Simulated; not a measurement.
## HfO2: geometry relaxation (part 3 of 3)

Continued. System: HfO2 (slab, 36 atoms in the cell). Method: DFT PBE+D3(BJ), scalar-relativistic, plane waves, PAW, no spin polarisation; cutoff 420 eV, 3×3×1 k-mesh, Gaussian smearing of 0.05 eV. The structure derives from an entry of the Crystallography Open Database. The input holds or restrains some coordinates. It belongs to a series of runs on one base structure; here: clean slab, lower planes held.

## Output, continued
```
  k-point 2: bands = ["-59.1735", "-59.1735", "-59.1735", "-59.1689", "-59.1061", "-59.1061", "-59.1061", "-59.1014", "-59.0141", "-59.0141", ... 64 levels left out ..., "-9.1005", "-9.1005", "-9.0965", "-9.0927", "-9.0927", "-9.0927", "-9.0910", "-9.0883", "-9.0883", "-9.0883", "-9.0666", "-9.0666", "-9.0666", "-9.0630", "-9.0630", "-9.0630", "-9.0468", "-9.0449", "-9.0235", "-9.0199", "-9.0053", "-9.0053", "-9.0053", "-8.9915", "-8.9915", "-8.9915", "-8.9894", "-8.9859", "-8.9847",
      "-8.9847", "-8.9847", "-8.9804", "-8.9804", "-8.9804", "-8.9755", "-8.9755", "-8.9755", "-8.9681", "-8.9673", "-8.9673", "-8.9673", "-8.9609", "-8.9596", "-8.9596", "-8.9596", "-8.9572", "-8.9566", "-8.9526", "-8.9512", "-8.9512", "-8.9512", "-8.9401", "-8.9401", "-8.9401", "-8.9321", "-8.9282", "-8.9271", "-8.9271", "-8.9271", "-8.9271", "-8.9252", "-8.9252", "-8.9252", "-8.9118", "-8.9118", "-8.9118", "-8.9065", "-8.9065", "-8.9065",
      "-8.8999", "-8.8999", "-8.8999", "-8.8866", "-8.8865", "-8.8732", "-8.8684", "-8.8561", "-8.8561", "-8.8561", "-8.8286", "-8.8286", "-8.8286", "-3.2046", "-3.1526", "-3.0564", "-2.9735", "-2.9735", "-2.9735", "-2.8448", "-2.8448", "-2.8448", "-2.7184", "-2.7184", "-2.7184", "-2.5254", "-2.5254", "-2.5254", "-2.1931", "-2.0671", "-1.9373", "-1.9373", "-1.9373", "-1.7487", "-1.7487", "-1.7487", "-1.5363", "-1.3956", "-1.3956", "-1.3956",
      "-1.3313", "-1.2180", "-1.2180", "-1.2180", "-1.0629", "-1.0629", "-1.0629", "-0.9198", "-0.8410", "-0.4230", "-0.4230", "-0.4230", "-0.3129", "-0.3129", "-0.3129", "0.1279", "0.1433", "0.1866", "0.1866", "0.1866", "0.3347", "0.3602", "0.6390", "0.6390", "0.6390", "0.8345", "0.8345", "0.8345", "1.0607", "1.0607", "1.0607", "1.1699", "1.2004", "1.2053", "1.2053", "1.2053", "1.2199", "1.2533", "1.3203", "1.3203",
      "1.3203", "1.3923", "1.6626", "1.6626", "1.6626", "6.3810", "6.3810", "6.3810", "6.4051", "6.4205", "6.4635", "6.4635", "6.4635", "6.6658", "6.6658", "6.6658", "6.8144", "6.8280", "6.8280", "6.8280", "6.8798", "6.8798", "6.8798", "7.0656", "7.0656", "7.0656", "7.1954", "7.2185", "7.2185", "7.2185", "7.2323", "7.2851", "7.5679", "7.6847", "7.6847", "7.6847", "7.8289", "9.0711", "9.0711", "9.0711",
      "9.1822", "9.3809", "9.4231", "9.4654", "9.4654", "9.4654", "9.4738", "9.4738", "9.4738", "9.5207", "9.5653"]
--- Relaxed structure (5 steps of the walk, 5 accepted, 0 SCFs on fresh bases) ---
  F+E_penalty+E_count = -202338.50108640 eV   max|allowed force component| = 1.643e-3 eV/Å
  atoms:
    - { symbol: O, position: [0.5, 0.5, 0.3430226086] }
    - { symbol: O, position: [0.5, 0.0, 0.3430226086] }
    - { symbol: O, position: [0.0, 0.5, 0.3430226086] }
    - { symbol: O, position: [0.0, 0.0, 0.3430226086] }
    - { symbol: Hf, position: [0.33333333333333337, 0.16666666666666663, 0.3744180869] }
    - { symbol: Hf, position: [0.3333333333333333, 0.6666666666666665, 0.3744180869] }
    - { symbol: Hf, position: [0.8333333333333335, 0.16666666666666663, 0.3744180869] }
    - { symbol: Hf, position: [0.8333333333333333, 0.6666666666666665, 0.3744180869] }
    - { symbol: O, position: [0.6666666666666667, 0.33333333333333337, 0.4058135652] }
    - { symbol: O, position: [0.6666666666666667, 0.8333333333333334, 0.4058135652] }
    - { symbol: O, position: [0.16666666666666666, 0.33333333333333337, 0.4058135652] }
    - { symbol: O, position: [0.16666666666666669, 0.8333333333333334, 0.4058135652] }
    - { symbol: O, position: [0.8333333333333333, 0.6666666666666665, 0.4686045217] }
    - { symbol: O, position: [0.8333333333333335, 0.16666666666666663, 0.4686045217] }
    - { symbol: O, position: [0.3333333333333333, 0.6666666666666665, 0.4686045217] }
    - { symbol: O, position: [0.33333333333333337, 0.16666666666666663, 0.4686045217] }
    - { symbol: Hf, position: [0.6666666666666667, 0.33333333333333337, 0.4996968103977798] }
    - { symbol: Hf, position: [0.6666666666666667, 0.8333333333333334, 0.4996968103977798] }
    - { symbol: Hf, position: [0.16666666666666666, 0.33333333333333337, 0.4996968103977798] }
    - { symbol: Hf, position: [0.16666666666666669, 0.8333333333333334, 0.4996968103977798] }
    - { symbol: O, position: [0.0, 0.5, 0.5315930776312576] }
    - { symbol: O, position: [8.234976204164577e-20, -8.081272498724889e-35, 0.5315930776312576] }
    - { symbol: O, position: [0.5, 0.5, 0.5315930776312576] }
    - { symbol: O, position: [0.5, -4.4002072927202185e-35, 0.5315930776312576] }
    - { symbol: O, position: [0.16666666666666669, 0.8333333333333334, 0.5921800894768403] }
    - { symbol: O, position: [0.16666666666666666, 0.33333333333333337, 0.5921800894768403] }
    - { symbol: O, position: [0.6666666666666667, 0.8333333333333334, 0.5921800894768403] }
    - { symbol: O, position: [0.6666666666666667, 0.33333333333333337, 0.5921800894768403] }
    - { symbol: Hf, position: [0.0, 0.5, 0.6237346630956245] }
    - { symbol: Hf, position: [-7.698436898728067e-19, 3.2116953909347075e-34, 0.6237346630956245] }
    - { symbol: Hf, position: [0.5, 0.5, 0.6237346630956245] }
    - { symbol: Hf, position: [0.5, -3.0146157760308334e-35, 0.6237346630956245] }
    - { symbol: O, position: [0.3333333333333333, 0.6666666666666665, 0.6578726726777875] }
    - { symbol: O, position: [0.33333333333333337, 0.16666666666666663, 0.6578726726777875] }
    - { symbol: O, position: [0.8333333333333333, 0.6666666666666665, 0.6578726726777875] }
    - { symbol: O, position: [0.8333333333333335, 0.16666666666666663, 0.6578726726777875] }
```

## Trajectory as extended XYZ (Å, eV, eV/Å), 3 of the 5 frames kept, from step=1 to step=5
```
36
Lattice="7.1741 0.0000 0.0000 -3.5871 6.2130 0.0000 0.0000 0.0000 23.3221" Properties=species:S:1:pos:R:3:forces:R:3 step=1 energy=-202338.35414
O     1.7935    3.1065    8.0000    0.0000   0.0000  -0.6950
O     3.5871    0.0000    8.0000    0.0000   0.0000  -0.6950
O    -1.7935    3.1065    8.0000    0.0000   0.0000  -0.6950
O     0.0000    0.0000    8.0000    0.0000   0.0000  -0.6950
Hf    1.7935    1.0355    8.7322    0.0000   0.0000   0.9165
Hf    0.0000    4.1420    8.7322    0.0000   0.0000   0.9165
Hf    5.3806    1.0355    8.7322    0.0000   0.0000   0.9165
Hf    3.5871    4.1420    8.7322    0.0000   0.0000   0.9165
O     3.5871    2.0710    9.4644    0.0000   0.0000   0.3488
O     1.7935    5.1775    9.4644    0.0000   0.0000   0.3488
O     0.0000    2.0710    9.4644    0.0000   0.0000   0.3488
O    -1.7935    5.1775    9.4644    0.0000   0.0000   0.3488
O     3.5871    4.1420   10.9288    0.0000   0.0000  -0.4216
O     5.3806    1.0355   10.9288    0.0000   0.0000  -0.4216
O     0.0000    4.1420   10.9288    0.0000   0.0000  -0.4216
O     1.7935    1.0355   10.9288    0.0000   0.0000  -0.4216
Hf    3.5871    2.0710   11.6610    0.0000   0.0000   0.0000
Hf    1.7935    5.1775   11.6610    0.0000   0.0000   0.0000
Hf    0.0000    2.0710   11.6610    0.0000   0.0000   0.0000
Hf   -1.7935    5.1775   11.6610    0.0000   0.0000   0.0000
O    -1.7935    3.1065   12.3932    0.0000   0.0000   0.4216
O     0.0000    0.0000   12.3932    0.0000   0.0000   0.4216
O     1.7935    3.1065   12.3932    0.0000   0.0000   0.4216
O     3.5871    0.0000   12.3932    0.0000   0.0000   0.4216
O    -1.7935    5.1775   13.8577    0.0000   0.0000  -0.3488
O     0.0000    2.0710   13.8577    0.0000   0.0000  -0.3488
O     1.7935    5.1775   13.8577    0.0000   0.0000  -0.3488
O     3.5871    2.0710   13.8577    0.0000   0.0000  -0.3488
Hf   -1.7935    3.1065   14.5899    0.0000   0.0000  -0.9165
Hf    0.0000    0.0000   14.5899    0.0000   0.0000  -0.9165
Hf    1.7935    3.1065   14.5899    0.0000   0.0000  -0.9165
Hf    3.5871    0.0000   14.5899    0.0000   0.0000  -0.9165
O     0.0000    4.1420   15.3221    0.0000   0.0000   0.6950
O     1.7935    1.0355   15.3221    0.0000   0.0000   0.6950
O     3.5871    4.1420   15.3221    0.0000   0.0000   0.6950
O     5.3806    1.0355   15.3221    0.0000   0.0000   0.6950
36
Lattice="7.1741 0.0000 0.0000 -3.5871 6.2130 0.0000 0.0000 0.0000 23.3221" Properties=species:S:1:pos:R:3:forces:R:3 step=3 energy=-202338.49661
O     1.7935    3.1065    8.0000    0.0000   0.0000  -0.6914
O     3.5871    0.0000    8.0000    0.0000   0.0000  -0.6914
O    -1.7935    3.1065    8.0000    0.0000   0.0000  -0.6914
O     0.0000    0.0000    8.0000    0.0000   0.0000  -0.6914
Hf    1.7935    1.0355    8.7322    0.0000   0.0000   0.9057
Hf    0.0000    4.1420    8.7322    0.0000   0.0000   0.9057
Hf    5.3806    1.0355    8.7322    0.0000   0.0000   0.9057
Hf    3.5871    4.1420    8.7322    0.0000   0.0000   0.9057
O     3.5871    2.0710    9.4644    0.0000   0.0000   0.2563
O     1.7935    5.1775    9.4644    0.0000   0.0000   0.2563
O     0.0000    2.0710    9.4644    0.0000   0.0000   0.2563
O    -1.7935    5.1775    9.4644    0.0000   0.0000   0.2563
O     3.5871    4.1420   10.9288    0.0000   0.0000  -0.4779
O     5.3806    1.0355   10.9288    0.0000   0.0000  -0.4779
O     0.0000    4.1420   10.9288    0.0000   0.0000  -0.4779
O     1.7935    1.0355   10.9288    0.0000   0.0000  -0.4779
Hf    3.5871    2.0710   11.6531    0.0000   0.0000   0.0855
Hf    1.7935    5.1775   11.6531    0.0000   0.0000   0.0855
Hf    0.0000    2.0710   11.6531    0.0000   0.0000   0.0855
Hf   -1.7935    5.1775   11.6531    0.0000   0.0000   0.0855
O    -1.7935    3.1065   12.3964    0.0000   0.0000   0.0850
O     0.0000    0.0000   12.3964    0.0000   0.0000   0.0850
O     1.7935    3.1065   12.3964    0.0000   0.0000   0.0850
O     3.5871    0.0000   12.3964    0.0000   0.0000   0.0850
O    -1.7935    5.1775   13.8228    0.0000   0.0000  -0.0830
O     0.0000    2.0710   13.8228    0.0000   0.0000  -0.0830
O     1.7935    5.1775   13.8228    0.0000   0.0000  -0.0830
O     3.5871    2.0710   13.8228    0.0000   0.0000  -0.0830
Hf   -1.7935    3.1065   14.5582    0.0000   0.0000  -0.0524
Hf    0.0000    0.0000   14.5582    0.0000   0.0000  -0.0524
Hf    1.7935    3.1065   14.5582    0.0000   0.0000  -0.0524
Hf    3.5871    0.0000   14.5582    0.0000   0.0000  -0.0524
O     0.0000    4.1420   15.3582    0.0000   0.0000  -0.0281
O     1.7935    1.0355   15.3582    0.0000   0.0000  -0.0281
O     3.5871    4.1420   15.3582    0.0000   0.0000  -0.0281
O     5.3806    1.0355   15.3582    0.0000   0.0000  -0.0281
36
Lattice="7.1741 0.0000 0.0000 -3.5871 6.2130 0.0000 0.0000 0.0000 23.3221" Properties=species:S:1:pos:R:3:forces:R:3 step=5 energy=-202338.50109
O     1.7935    3.1065    8.0000    0.0000   0.0000  -0.6923
O     3.5871    0.0000    8.0000    0.0000   0.0000  -0.6923
O    -1.7935    3.1065    8.0000    0.0000   0.0000  -0.6923
O     0.0000    0.0000    8.0000    0.0000   0.0000  -0.6923
Hf    1.7935    1.0355    8.7322    0.0000   0.0000   0.8989
Hf    0.0000    4.1420    8.7322    0.0000   0.0000   0.8989
Hf    5.3806    1.0355    8.7322    0.0000   0.0000   0.8989
Hf    3.5871    4.1420    8.7322    0.0000   0.0000   0.8989
O     3.5871    2.0710    9.4644    0.0000   0.0000   0.2463
O     1.7935    5.1775    9.4644    0.0000   0.0000   0.2463
O     0.0000    2.0710    9.4644    0.0000   0.0000   0.2463
O    -1.7935    5.1775    9.4644    0.0000   0.0000   0.2463
O     3.5871    4.1420   10.9288    0.0000   0.0000  -0.4522
O     5.3806    1.0355   10.9288    0.0000   0.0000  -0.4522
O     0.0000    4.1420   10.9288    0.0000   0.0000  -0.4522
O     1.7935    1.0355   10.9288    0.0000   0.0000  -0.4522
Hf    3.5871    2.0710   11.6540    0.0000   0.0000  -0.0013
Hf    1.7935    5.1775   11.6540    0.0000   0.0000  -0.0013
Hf    0.0000    2.0710   11.6540    0.0000   0.0000  -0.0013
Hf   -1.7935    5.1775   11.6540    0.0000   0.0000  -0.0013
O    -1.7935    3.1065   12.3979    0.0000   0.0000   0.0004
O     0.0000    0.0000   12.3979    0.0000   0.0000   0.0004
O     1.7935    3.1065   12.3979    0.0000   0.0000   0.0004
O     3.5871    0.0000   12.3979    0.0000   0.0000   0.0004
O    -1.7935    5.1775   13.8109    0.0000   0.0000   0.0016
O     0.0000    2.0710   13.8109    0.0000   0.0000   0.0016
O     1.7935    5.1775   13.8109    0.0000   0.0000   0.0016
O     3.5871    2.0710   13.8109    0.0000   0.0000   0.0016
Hf   -1.7935    3.1065   14.5468    0.0000   0.0000  -0.0011
Hf    0.0000    0.0000   14.5468    0.0000   0.0000  -0.0011
Hf    1.7935    3.1065   14.5468    0.0000   0.0000  -0.0011
Hf    3.5871    0.0000   14.5468    0.0000   0.0000  -0.0011
O     0.0000    4.1420   15.3430    0.0000   0.0000  -0.0002
O     1.7935    1.0355   15.3430    0.0000   0.0000  -0.0002
O     3.5871    4.1420   15.3430    0.0000   0.0000  -0.0002
O     5.3806    1.0355   15.3430    0.0000   0.0000  -0.0002
```

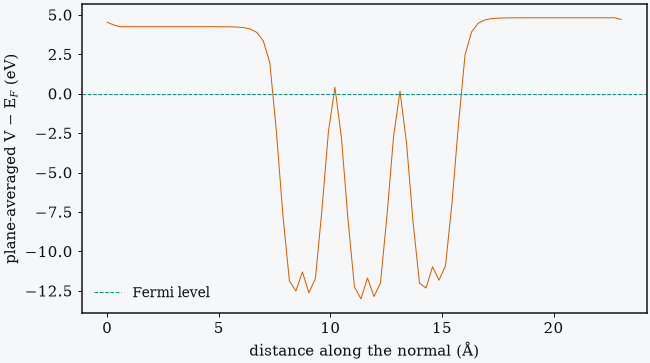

Figure 1. Plane average of the electrostatic potential energy of an electron across the cell, from the Fermi level. The vacuum level lies 4.81 eV above the Fermi level on the upper side and 4.25 eV on the lower.

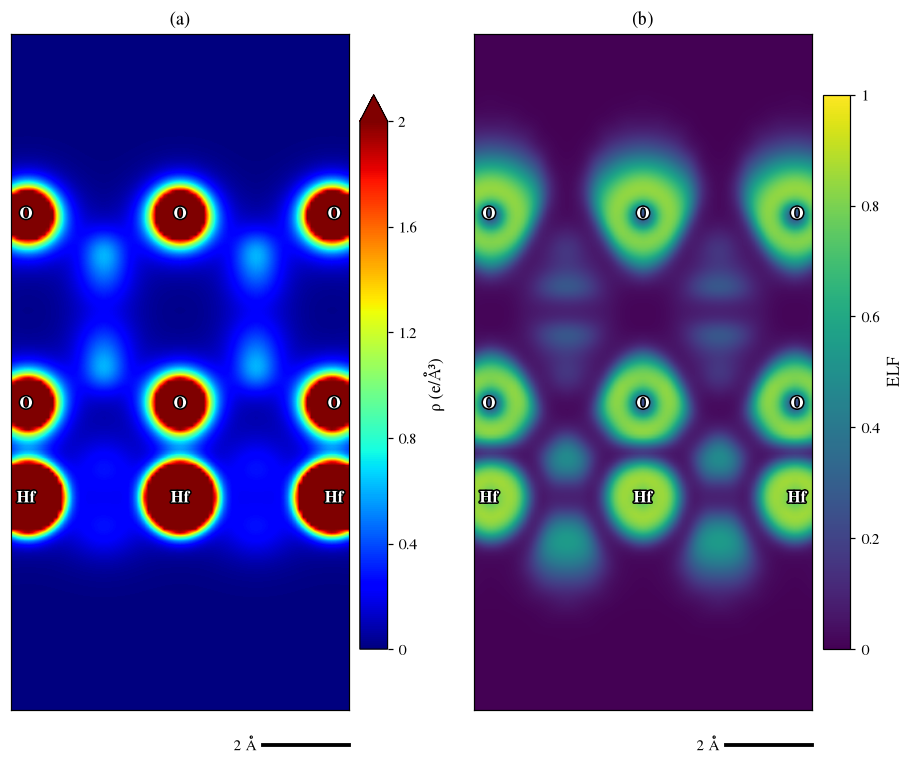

Figure 2. (a) valence electron density; (b) electron localisation function on the (100) plane of the calculation cell, a cut from vacuum to vacuum. Atoms in the plane: Hf and O. Hf–O (2.20 Å): ρ at the midpoint is about 0.57 e/Å³; the ELF is about 0.20 at the midpoint. The density dies away to nearly zero in the vacuum. The strong features right at Hf lie inside the PAW spheres (semicore, d or f shells) and say nothing about bonding. The plotted fields are those of the smooth pseudo-waves, so they aren't physical inside the PAW spheres.

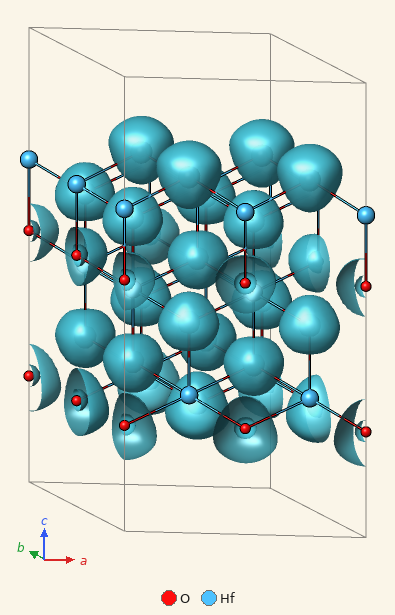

Figure 3. Isosurface of the electron localisation function at 0.65 (cyan), seen slightly off an axis. Only the valence region is drawn (cores and ρ < 0.01 e/Å³ removed). Sticks mark near contacts. Counts are for one cell; the picture repeats the cell along the surface. Along the contacts the grid gives the following. Hf–O (2.15 Å): the ELF is about 0.20 at the midpoint. Hf–O (2.19 Å): the ELF peaks at about 0.85 in the valence shell of O, 0.6 Å from its nucleus, and drops to about 0.15 between the two atoms.

## Results in brief

- outcome: converged under the restraints of the input
- electrons treated: 456
- free energy: −202338.5011 eV
- vacuum level above the Fermi level, top face: 4.81 eV
- vacuum level above the Fermi level, bottom face: 4.25 eV
- Fermi energy: 3.929 eV
- gap on the k-point mesh: 4.19 eV
- final volume: 1039.53 Å³
- vacuum level above the Fermi level (upper face): 4.81 eV
- largest force (length of the vector) at the end, held atoms and coordinates included: 0.899 eV/Å
- wall time: 38 s (CPU time 4.8 min)
- peak memory: 3.6 GiB

## Remarks

Warnings of the run: the exchange-correlation potential is rough where the density is thin. Spin–orbit coupling is left out, which matters for Hf.
